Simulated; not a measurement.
## What a change does: single-point calculation on WN2

System: WN2 (R-3m, 6 atoms in the cell).
Method of the first run: DFT, PBE+U, PAW, plane waves, scalar-relativistic, Ueff = 1.3 eV on W d, spin-polarised.

The structure derives from an entry of the Crystallography Open Database. Text and figures count atoms from 1; the logs count them from 0 in places.

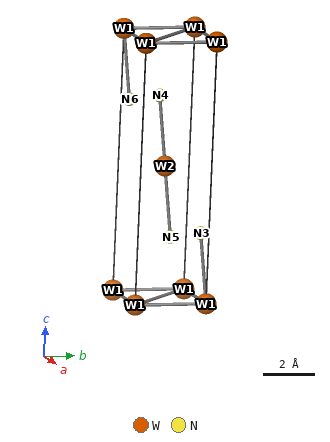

Figure 1. The input geometry (ball-and-stick view of the reduced cell, seen slightly off an axis; atoms are numbered from 1 in the order of the input). An atom can appear more than once, as a periodic image.

**The input, the first run**
```yaml
crystal:
  lattice:
    - [-1.44499926, -0.83427071, 10.93334]
    - [1.44499926, -0.83427071, 10.93334]
    - [0.0, 1.66854142, 10.93334]
  atoms:
    - { symbol: W, position: [0.0, 0.0, 0.0], spin: 1.0 }
    - { symbol: W, position: [0.5, 0.5, 0.5], spin: 1.0 }
    - { symbol: "N", position: [0.0885, 0.0885, 0.0885] }
    - { symbol: "N", position: [0.5885, 0.5885, 0.5885] }
    - { symbol: "N", position: [0.4115, 0.4115, 0.4115] }
    - { symbol: "N", position: [0.9115, 0.9115, 0.9115] }
magnetization:
  spin_polarized: true
hamiltonian:
  xc: pbe
  pseudopotentials: { kind: paw }
  hubbard: { sites: [{ species: W, l: d, u_eff: 1.3 }] }
basis:
  ecutwfc: 420
kpoints:
  mp_grid: { grid: [6, 6, 6] }
scf:
  occupations: { method: fermi_dirac, width: 0.05 }
  lower_state_search: "off"
output:
  forces: true
  stress: true
  write_density: true
  write_potential: true
  elf: true
  volumetric_format: npy
```

Launched with:
```bash
dft run input.yaml --threads 2 --pin off --max-ram 5120MiB --backend cpu --events-out ev --progress --plain --runs-dir out
```

Hardware: 2 threads of Arm Neoverse N1, 24 GiB of memory available, shared host.

**Output, shortened to warnings, some set-up lines, iterations and results (the first run)**
```
Basis set: ecut = 420 eV, 1537 PW (Γ), FFT grids on a1−a2, a2, −a2+a3, exchange–correlation on 40×150×40 points (8 copies of the dense FFT grid, shifted against one another)
Symmetry: 24 space group operations
k-points: 32 of 216
Initial density: superposition of atomic densities (chi_scale 0.1, normalization cell, long waves kept (reshape's long-wave potential 0.11 eV rms))
[...]
SCF iter   1: F=—  HF=-22288.617769 eV  |F-HF|=—  |Δ(HF+E_count)|=         —  Δρ=6.63e-2 (↑5.31e-2 ↓6.63e-2)  dr2=3.34e1  dr2_m=4.59e-1  M=0.679 μB ∫|m|=0.790 μB  β_m=0.30  …
SCF iter   2: F=—  HF=-22286.367762 eV  |F-HF|=—  |Δ(HF+E_count)|=    2.25e0  Δρ=3.49e-2 (↑3.49e-2 ↓3.03e-2)  dr2=5.37e0  dr2_m=1.79e-1  M=0.985 μB ∫|m|=1.026 μB  β_m=0.30  …
SCF iter   3: F=—  HF=-22285.503531 eV  |F-HF|=—  |Δ(HF+E_count)|=   8.64e-1  Δρ=1.79e-2 (↑1.79e-2 ↓1.73e-2)  dr2=9.86e-1  dr2_m=1.11e-1  M=0.819 μB ∫|m|=1.002 μB  β_m=0.30  …
SCF iter   4: F=—  HF=-22285.342549 eV  |F-HF|=—  |Δ(HF+E_count)|=   1.61e-1  Δρ=1.10e-2 (↑1.01e-2 ↓1.10e-2)  dr2=5.18e-2  dr2_m=6.02e-2  M=0.811 μB ∫|m|=1.008 μB  β_m=0.30  …
SCF iter   5: F=—  HF=-22285.354237 eV  |F-HF|=—  |Δ(HF+E_count)|=   1.17e-2  Δρ=7.58e-3 (↑7.58e-3 ↓6.58e-3)  dr2=5.06e-2  dr2_m=3.36e-2  M=0.782 μB ∫|m|=0.980 μB  β_m=0.30  …
[... 9 lines ...]
SCF iter  15: F=—  HF=-22285.373922 eV  |F-HF|=—  |Δ(HF+E_count)|=   1.76e-6  Δρ=1.45e-5 (↑1.45e-5 ↓1.06e-5)  dr2=2.03e-7  dr2_m=9.56e-8  M=0.613 μB ∫|m|=0.814 μB  β_m=0.98  …
SCF iter  16: F=-22285.373922 eV  HF=-22285.373922 eV  |F-HF|=5.50e-9  |Δ(HF+E_count)|=   4.37e-7  Δρ=9.49e-6 (↑9.49e-6 ↓6.51e-6)  dr2=8.13e-8  dr2_m=3.02e-8  M=0.613 μB …
SCF iter  17: F=-22285.373922 eV  HF=-22285.373922 eV  |F-HF|=3.55e-9  |Δ(HF+E_count)|=   1.78e-7  Δρ=1.84e-6 (↑1.39e-6 ↓1.84e-6)  dr2=5.94e-10  dr2_m=1.71e-9  M=0.612 μB …
SCF iter  18: F=-22285.373922 eV  HF=-22285.373922 eV  |F-HF|=2.87e-9  |Δ(HF+E_count)|=   9.95e-9  Δρ=8.23e-7 (↑6.57e-7 ↓8.23e-7)  dr2=3.17e-9  dr2_m=6.38e-11  M=0.612 μB …
SCF 1 converged in 18 iterations: F = -22285.373922 eV  dr2 = 3.17e-9
SCF converged after 18 iterations
Magnetization: 0.6124 μB (24.3062 up, 23.6938 down)
Absolute magnetization: 0.8117 μB (∫|ρ↑−ρ↓|, with the PAW one-centre terms)
Spin contamination: 0.0361 ħ² per cell (⟨S²⟩ above its minimum at these occupations)
Per-site moments (μB) at R_I (Å): [(0.24034870129283725, 1.1921243882569559), (0.24034870129283684, 1.1921243882569559), (-0.01952096340140999, 0.7023297271438482), (-0.01952096340140999, 0.702329727143848), (-0.01952096340141004, 0.7023297271438482), (-0.019520963401409963, 0.702329727143848)]
Free energy (F): -22285.373922 eV
Harris-Foulkes:  -22285.373922 eV  (|F-HF|=2.87e-9)
Internal energy: -22285.340820 eV  (E = F + TS)
E sigma→0 (E₀):  -22285.357371 eV
Entropy (-TS):   -0.033102 eV (-5.517 meV/atom)
Fermi energy:    11.877516 eV
--- Per-component energies (eV) ---
  E_band       = -398.460900
  E_kinetic    = 1371.357702
  E_local      = -2494.593977  (includes V_loc(G=0)·N_el)
  E_nonlocal   = 192.249754
  E_hartree    = 805.755671
  E_xc         = -758.281906
  E_vxc        = -761.816052  (∫ρ·V_xc dr)
  E_hubbard    = 3.127914  (on-site DFT+U / exact-exchange correction)
  E_vhub       = 0.136088  (the Hubbard potential's part of the band-sum identity)
  E_paw        = -17625.987276  (= ΣΔE_a)
  E_vpaw       = -317.305288  (= ΣTr[D̂ρ^β])
  E_aug_tail   = 0.000182  (compensation charges beyond the density's cutoff)
  E_ewald      = -3778.968884
  E_smearing   = -0.033102  (= −TS)
  E_closure    = -0.000000  (closes the sum)
  Σ components = -22285.373922   (vs F -22285.373922, Δ=0.00e0)
--- Forces (eV/Å), atoms counted from 1 ---
  atom   1  W      0.00000000     0.00000000    -0.00000000
  atom   2  W      0.00000000     0.00000000     0.00000000
  atom   3  N      0.00000000    -0.00000000     0.89751663
  atom   4  N      0.00000000    -0.00000000     0.89751663
  atom   5  N      0.00000000     0.00000000    -0.89751663
  atom   6  N      0.00000000     0.00000000    -0.89751663
  max |Σ_I F_I| component: 1.48e-16 eV/Å
--- Stress (GPa, compression-positive) ---
      -19.720139       0.000000      -0.000000
       -0.000000     -19.720139      -0.000000
        0.000000      -0.000000     -14.572390
  P = ⅓ Tr σ = -18.0042 GPa (-180.042 kbar)
Occupation matrices written to [file]
```

The input of the second run differs as follows (lines with − go, lines with + come):
```diff
+  algorithm: density_mixing
+  mixing: { spin_hold: "off" }
```

Predict how the results change.

The energy is the same within 0.01 meV per atom. The SCF takes 17 iterations against 18.

**Output, shortened to warnings, some set-up lines, iterations and results (the second run)**
```
Basis set: ecut = 420 eV, 1537 PW (Γ), FFT grids on a1−a2, a2, −a2+a3, exchange–correlation on 40×150×40 points (8 copies of the dense FFT grid, shifted against one another)
Symmetry: 24 space group operations
k-points: 32 of 216
Initial density: superposition of atomic densities (chi_scale 0.1, normalization cell, long waves kept (reshape's long-wave potential 0.11 eV rms))
[...]
SCF iter   1: F=—  HF=-22288.617769 eV  |F-HF|=—  |Δ(HF+E_count)|=         —  Δρ=6.63e-2 (↑5.31e-2 ↓6.63e-2)  dr2=3.34e1  dr2_m=4.59e-1  M=0.679 μB ∫|m|=0.790 μB  β_m=0.30  …
SCF iter   2: F=—  HF=-22286.366878 eV  |F-HF|=—  |Δ(HF+E_count)|=    2.25e0  Δρ=3.48e-2 (↑3.48e-2 ↓3.04e-2)  dr2=5.34e0  dr2_m=1.81e-1  M=0.996 μB ∫|m|=1.039 μB  β_m=0.39  …
SCF iter   3: F=—  HF=-22285.530281 eV  |F-HF|=—  |Δ(HF+E_count)|=   8.37e-1  Δρ=1.60e-2 (↑1.32e-2 ↓1.60e-2)  dr2=1.83e0  dr2_m=5.57e-2  M=0.906 μB ∫|m|=1.066 μB  β_m=0.41  …
SCF iter   4: F=—  HF=-22285.361678 eV  |F-HF|=—  |Δ(HF+E_count)|=   1.69e-1  Δρ=7.39e-3 (↑7.39e-3 ↓6.76e-3)  dr2=5.47e-2  dr2_m=1.64e-2  M=0.782 μB ∫|m|=0.968 μB  β_m=0.64  …
SCF iter   5: F=—  HF=-22285.377738 eV  |F-HF|=—  |Δ(HF+E_count)|=   1.61e-2  Δρ=2.88e-3 (↑2.82e-3 ↓2.88e-3)  dr2=4.31e-2  dr2_m=5.45e-4  M=0.656 μB ∫|m|=0.855 μB  β_m=0.58  …
[... 8 lines ...]
SCF iter  14: F=-22285.373922 eV  HF=-22285.373922 eV  |F-HF|=9.14e-9  |Δ(HF+E_count)|=   6.26e-8  Δρ=3.95e-6 (↑3.18e-6 ↓3.95e-6)  dr2=2.45e-8  dr2_m=7.76e-9  M=0.613 μB …
SCF iter  15: F=-22285.373922 eV  HF=-22285.373922 eV  |F-HF|=2.23e-9  |Δ(HF+E_count)|=   4.07e-8  Δρ=2.35e-6 (↑2.35e-6 ↓1.69e-6)  dr2=6.60e-9  dr2_m=2.05e-9  M=0.612 μB …
SCF iter  16: F=-22285.373922 eV  HF=-22285.373922 eV  |F-HF|=8.73e-11  |Δ(HF+E_count)|=   1.05e-8  Δρ=9.12e-7 (↑9.12e-7 ↓5.87e-7)  dr2=5.83e-10  dr2_m=3.69e-10  M=0.612 μB …
SCF iter  17: F=-22285.373922 eV  HF=-22285.373922 eV  |F-HF|=3.64e-12  |Δ(HF+E_count)|=   2.06e-9  Δρ=2.03e-7 (↑2.03e-7 ↓1.37e-7)  dr2=1.94e-11  dr2_m=1.81e-11  M=0.612 μB …
SCF 1 converged in 17 iterations: F = -22285.373922 eV  dr2 = 1.94e-11
SCF converged after 17 iterations
Magnetization: 0.6124 μB (24.3062 up, 23.6938 down)
Absolute magnetization: 0.8117 μB (∫|ρ↑−ρ↓|, with the PAW one-centre terms)
Spin contamination: 0.0361 ħ² per cell (⟨S²⟩ above its minimum at these occupations)
Per-site moments (μB) at R_I (Å): [(0.2403439041856538, 1.1921243882569559), (0.240343904185654, 1.1921243882569559), (-0.01952016974184833, 0.7023297271438482), (-0.019520169741848357, 0.702329727143848), (-0.019520169741848295, 0.7023297271438482), (-0.019520169741848267, 0.702329727143848)]
Free energy (F): -22285.373922 eV
Harris-Foulkes:  -22285.373922 eV  (|F-HF|=3.64e-12)
Internal energy: -22285.340820 eV  (E = F + TS)
E sigma→0 (E₀):  -22285.357371 eV
Entropy (-TS):   -0.033102 eV (-5.517 meV/atom)
Fermi energy:    11.877518 eV
--- Per-component energies (eV) ---
  E_band       = -398.460822
  E_kinetic    = 1371.357773
  E_local      = -2494.593542  (includes V_loc(G=0)·N_el)
  E_nonlocal   = 192.249857
  E_hartree    = 805.755051
  E_xc         = -758.281914
  E_vxc        = -761.816070  (∫ρ·V_xc dr)
  E_hubbard    = 3.127913  (on-site DFT+U / exact-exchange correction)
  E_vhub       = 0.136086  (the Hubbard potential's part of the band-sum identity)
  E_paw        = -17625.987256  (= ΣΔE_a)
  E_vpaw       = -317.305263  (= ΣTr[D̂ρ^β])
  E_aug_tail   = 0.000182  (compensation charges beyond the density's cutoff)
  E_ewald      = -3778.968884
  E_smearing   = -0.033102  (= −TS)
  E_closure    = 0.000000  (closes the sum)
  Σ components = -22285.373922   (vs F -22285.373922, Δ=0.00e0)
--- Forces (eV/Å), atoms counted from 1 ---
  atom   1  W     -0.00000000     0.00000000    -0.00000000
  atom   2  W      0.00000000    -0.00000000     0.00000000
  atom   3  N      0.00000000    -0.00000000     0.89752034
  atom   4  N      0.00000000    -0.00000000     0.89752034
  atom   5  N      0.00000000     0.00000000    -0.89752034
  atom   6  N      0.00000000     0.00000000    -0.89752034
  max |Σ_I F_I| component: 4.44e-16 eV/Å
--- Stress (GPa, compression-positive) ---
      -19.719985       0.000000      -0.000000
       -0.000000     -19.719985      -0.000000
       -0.000000      -0.000000     -14.572313
  P = ⅓ Tr σ = -18.0041 GPa (-180.041 kbar)
Occupation matrices written to [file]
```

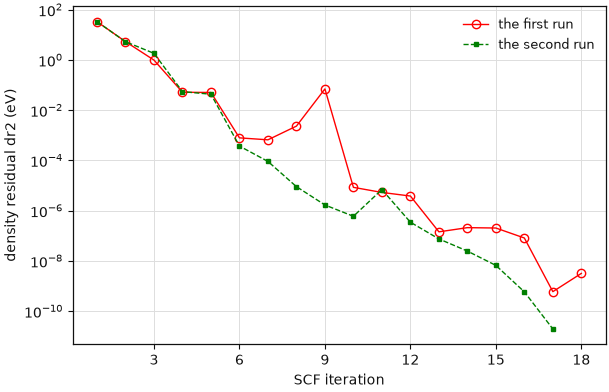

Figure 2. Convergence of the two runs: density residual dr2 against the SCF iteration. The first run takes 18 iterations in all, and the second run takes 17.

**The two runs side by side**

| quantity | the first run | the second run |
| --- | --- | --- |
| outcome | converged | converged |
| free energy per atom (eV) | −3714.2290 | −3714.2290 |
| energy per atom, smearing taken to zero (eV) | −3714.2262 | −3714.2262 |
| net moment of the cell (μB) | 0.61 | 0.61 |
| absolute moment of the cell (μB) | 0.81 | 0.81 |
| pressure (GPa) | −18.00 | −18.00 |
| largest force (eV/Å) | 0.898 | 0.898 |
| SCF iterations | 18 | 17 |
| irreducible k-points | 32 | 32 |
| plane waves at Γ | 1537 | 1537 |
| wall time (shared host) | 23 s | 22 s |

For both runs: Spin–orbit coupling is left out, which matters for W. The cell is under a tension of 18.0 GPa at this level, so it is not at its volume of zero pressure.
